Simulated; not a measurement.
Given this structure:

```
CELL_PARAMETERS angstrom
3.22237 0.00000 0.00000
-1.61119 2.79066 0.00000
0.00000 0.00000 11.44817
ATOMIC_POSITIONS crystal
Hf 0.66667 0.33333 0.89958
Hf 0.33333 0.66667 0.39958
Hf 0.66667 0.33333 0.60042
Hf 0.33333 0.66667 0.10042
S 0.00000 0.00000 0.75000
S 0.00000 0.00000 0.25000
```

**Before looking at a picture, describe the arrangement of atoms.**

The stoichiometry is Hf₂S. The symmetry is that of P6_3/mmc (No. 194), on a primitive hexagonal lattice. Cell content 4 Hf, 2 S; Z = 2. By contacts within bonding range, the coordination numbers are Hf 6 and S 6. Not all metal-metal contacts are counted.

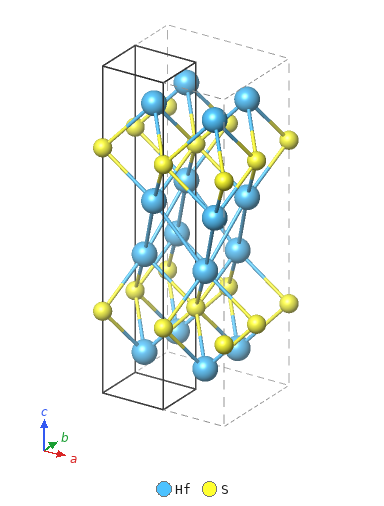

Crystal structure, ball-and-stick style, seen slightly off an axis. A 2×2×1 array of cells is drawn; the conventional unit cell has the solid edges.

Origin of the cell: a structure listed in the Materials Project. It was relaxed at fixed volume with the program, DFT PBEsol, scalar-relativistic, plane waves, PAW.

At this level of theory the cell isn't at rest (compressed, at 16 GPa), so its distances can differ from those at equilibrium, the more so the softer the solid.

Time and hardware: the PBEsol fixed-volume relaxation behind this (6 atoms in its input) took 1.9 min of wall time on one thread of Arm Neoverse V2, with a peak memory of 0.59 GiB. The command was `dft run input.yaml --threads 1 --pin off --max-ram 2560MiB --backend cpu --events-out ev --progress --plain --runs-dir out`. The host was shared, and the program was a development build.
